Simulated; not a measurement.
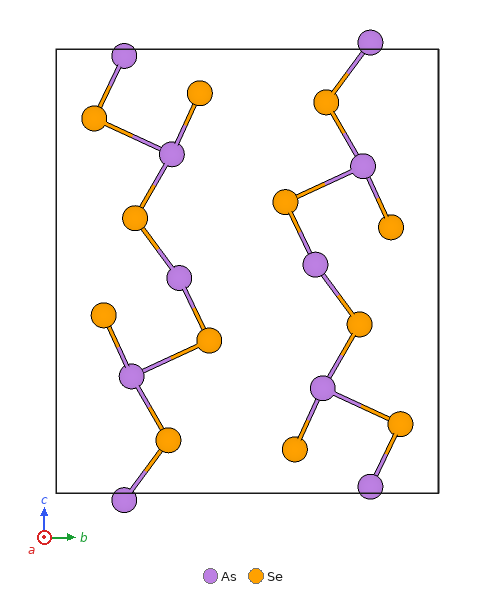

Structure drawing (ball-and-stick), viewed along the a axis. Lines trace the edges of the conventional unit cell.

The box has a = 4.491 Å, b = 10.377 Å, c = 12.829 Å, α = 90.00°, β = 110.03°, γ = 90.00°.

The composition is As$_{2}$Se$_{3}$.

### What does the coordination shell of Se look like?

Each Se has two As in a bent arrangement at about 2.4 Å.

### Which atoms are bonded to As?

Each As has three Se in a trigonal pyramidal arrangement at about 2.4 Å.

### How far does the bonding extend?

The contacts within bonding distance build As2Se3 layers parallel to (010).

The structure comes from a structure listed in the Materials Project. Earlier steps of the study may have refined or changed the cell and positions. It was run through an electronic-structure code as a DFT input.

The PBE single point behind this (20 atoms in its input) took 7.8 s of wall time on 4 threads of AMD EPYC 9R45 (Zen 5), with a peak memory of 2.6 GiB. The host was shared, and the program was a development build.
